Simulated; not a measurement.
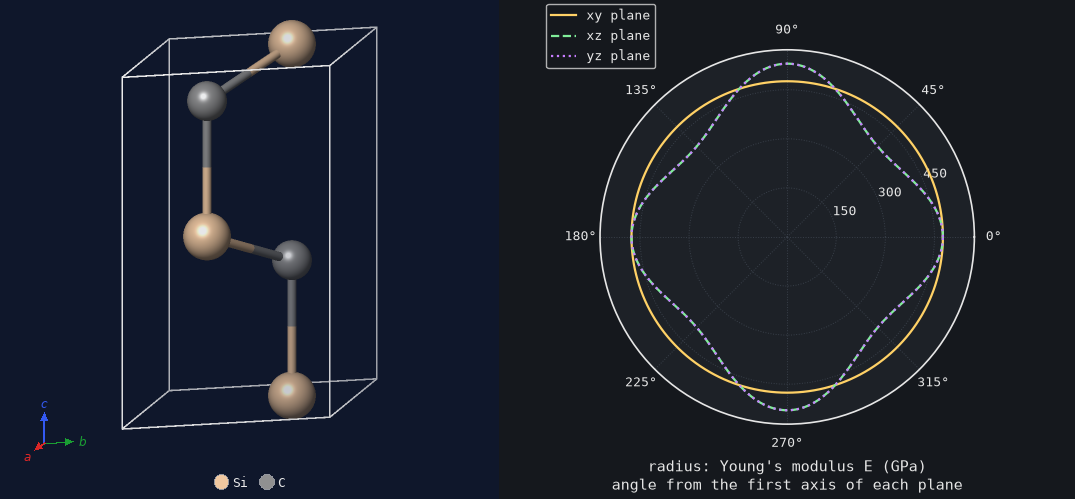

Young's modulus as a function of direction in the xy, xz and yz planes for SiC, space group P6_3mc (No. 186). The cell is drawn beside the plot.

Over all directions E runs from 390 to 530 GPa, a ratio of 1.36. E is 476 GPa along x, 476 GPa along y and 530 GPa along z, and 395 GPa along the body diagonal x + y + z. The Hill averages are K = 214 GPa and G = 187 GPa; K/G = 1.14.

Computed with an electronic-structure code: plane-wave DFT, no spin polarisation; elastic constants in Voigt order on the axes of the given cell. Level: LDA.

k mesh 8×8×5; occupations fixed; potentials built-in PAW; wave cutoff 420 eV; density cutoff 1680 eV; program settings xc grid level 1.

The given structure:
```xyz
4
Lattice="3.0760 0.0000 0.0000 -1.5380 2.6639 0.0000 0.0000 0.0000 5.0480" Properties=species:S:1:pos:R:3 pbc="T T T"
Si    1.5380    0.8880    2.5240
Si    0.0000    1.7759    0.0000
C     1.5380    0.8880    4.4675
C     0.0000    1.7759    1.9435
```

Keep in mind: cell stressed by over 3 GPa.

Cost: the LDA elastic-constant run behind this (4 atoms in its input) took 33 s of wall time on 2 threads of Arm Neoverse V2, with a peak memory of 0.35 GiB. The host was shared with other jobs. The program was a development build.
